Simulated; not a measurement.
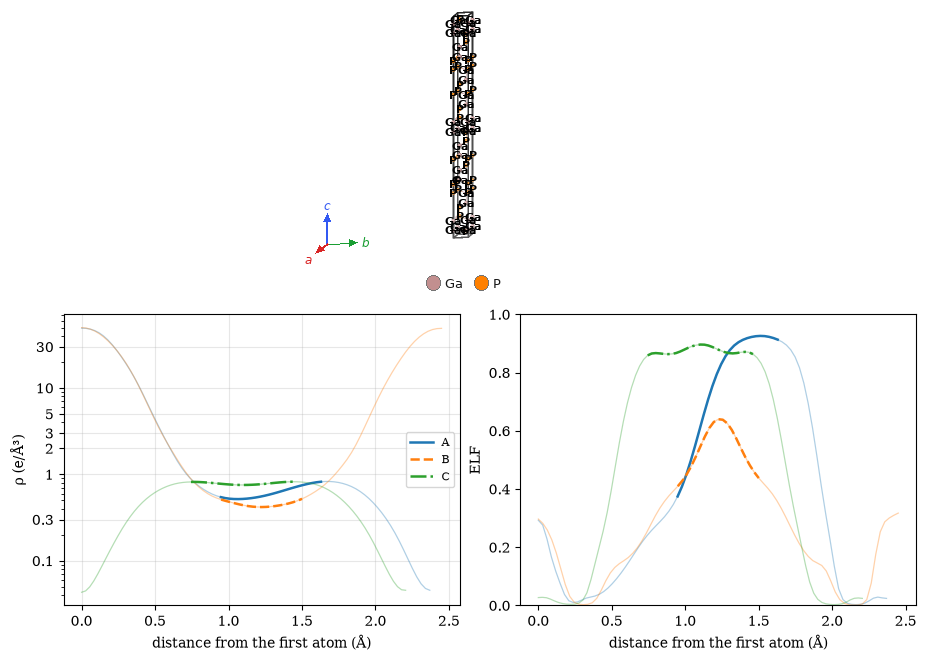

Figure. GaP. Valence electron density and electron localisation function along straight lines between neighbouring atoms. Thin, pale parts lie inside the atomic spheres. The structure is drawn too.

Space group R-3m; a point of a scan over the structure, not its minimum; a cell that goes back to a database of computed crystals (as listed there, or changed since), not necessarily the ambient phase; not relaxed (largest force 0.3 eV/Å); PAW files of the earlier set (soft_1).

Method: DFT PBEsol, scalar-relativistic, plane waves, PAW.

In a PAW calculation such maps are meaningful between the atoms, not at the nuclei.

```yaml
crystal:
  lattice:
    - [1.91482, -3.31656, 0.00000]
    - [1.91482, 3.31656, 0.00000]
    - [0.00000, 0.00000, 57.22767]
  atoms:
    - { symbol: Ga, position: [0.66667, 0.33333, 0.81194] }
    - { symbol: Ga, position: [0.33333, 0.66667, 0.14528] }
    - { symbol: Ga, position: [0.00000, 0.00000, 0.47861] }
    - { symbol: Ga, position: [0.33333, 0.66667, 0.70083] }
    - { symbol: Ga, position: [0.66667, 0.33333, 0.36750] }
    - { symbol: Ga, position: [0.00000, 0.00000, 0.03417] }
    - { symbol: Ga, position: [0.33333, 0.66667, 0.58972] }
    - { symbol: Ga, position: [0.00000, 0.00000, 0.92306] }
    - { symbol: Ga, position: [0.66667, 0.33333, 0.25639] }
    - { symbol: Ga, position: [0.66667, 0.33333, 0.85474] }
    - { symbol: Ga, position: [0.33333, 0.66667, 0.18808] }
    - { symbol: Ga, position: [0.00000, 0.00000, 0.52141] }
    - { symbol: Ga, position: [0.33333, 0.66667, 0.74363] }
    - { symbol: Ga, position: [0.66667, 0.33333, 0.41030] }
    - { symbol: Ga, position: [0.00000, 0.00000, 0.07697] }
    - { symbol: Ga, position: [0.33333, 0.66667, 0.63252] }
    - { symbol: Ga, position: [0.00000, 0.00000, 0.96586] }
    - { symbol: Ga, position: [0.66667, 0.33333, 0.29919] }
    - { symbol: P, position: [0.66667, 0.33333, 0.68594] }
    - { symbol: P, position: [0.33333, 0.66667, 0.01928] }
    - { symbol: P, position: [0.00000, 0.00000, 0.35261] }
    - { symbol: P, position: [0.33333, 0.66667, 0.90817] }
    - { symbol: P, position: [0.66667, 0.33333, 0.57483] }
    - { symbol: P, position: [0.00000, 0.00000, 0.24150] }
    - { symbol: P, position: [0.33333, 0.66667, 0.46372] }
    - { symbol: P, position: [0.00000, 0.00000, 0.79705] }
    - { symbol: P, position: [0.66667, 0.33333, 0.13039] }
    - { symbol: P, position: [0.66667, 0.33333, 0.98075] }
    - { symbol: P, position: [0.33333, 0.66667, 0.31408] }
    - { symbol: P, position: [0.00000, 0.00000, 0.64741] }
    - { symbol: P, position: [0.33333, 0.66667, 0.86963] }
    - { symbol: P, position: [0.66667, 0.33333, 0.53630] }
    - { symbol: P, position: [0.00000, 0.00000, 0.20297] }
    - { symbol: P, position: [0.33333, 0.66667, 0.42519] }
    - { symbol: P, position: [0.00000, 0.00000, 0.75852] }
    - { symbol: P, position: [0.66667, 0.33333, 0.09186] }
```

**Which curve belongs to which contact (Ga–Ga, Ga–P and P–P)? The first atom named is at distance zero.**

Curve A: Ga–P (2.37 Å): ρ is about 0.54 e/Å³ halfway; the ELF peaks at about 0.95 in the valence shell of P, 0.9 Å from its nucleus, and is about 0.75 at the midpoint. Curve B: Ga–Ga (2.45 Å): ρ at the midpoint is about 0.42 e/Å³; the ELF peaks at about 0.65 between the atoms. Curve C: P–P (2.20 Å): ρ at the midpoint is about 0.75 e/Å³; the ELF peaks at about 0.90 between the atoms.

Run time: the PBEsol single point behind this (12 atoms in its input) took 60 s (wall time) on 2 threads of Arm Neoverse N1, with a peak memory of 0.79 GiB. Launch command: `dft run input.yaml --threads 2 --pin off --max-ram 4096MiB --backend cpu --events-out ev --progress --plain --runs-dir out`. The host was shared, so the time is rough. The program was a development build.
